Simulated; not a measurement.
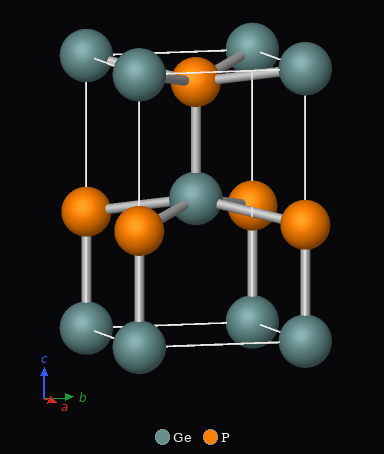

Ball-and-stick drawing of the structure, looking slightly off an axis. Atoms at the boundary of the conventional unit cell (the box) are drawn once for each face, edge or corner they touch.

Which compound is drawn?

Answer. GeP. The cell holds 2 Ge, 2 P, counting shared atoms by their share.

Which Bravais lattice does it have?

Answer. Body-centred tetragonal.

How many neighbours does Ge have, and of what kind?

Answer. Five P in a distorted square pyramidal arrangement.

What are the neighbours of P?

Answer. Five Ge in a distorted square pyramidal arrangement.

What kind of network do the bonds form?

Answer. The bonds build a three-dimensional framework.

It goes back to a structure as deposited in the Crystallography Open Database. The cell was then strained or its atoms displaced on purpose. It was run through an electronic-structure code as a DFT input.

At this level of theory the cell isn't at rest (compressed, at 10 GPa), so its distances can differ from those at equilibrium, the more so the softer the solid.

The run behind this (2 atoms in its input) took 35 s of wall time on one thread (processor not recorded). The program was a development build.
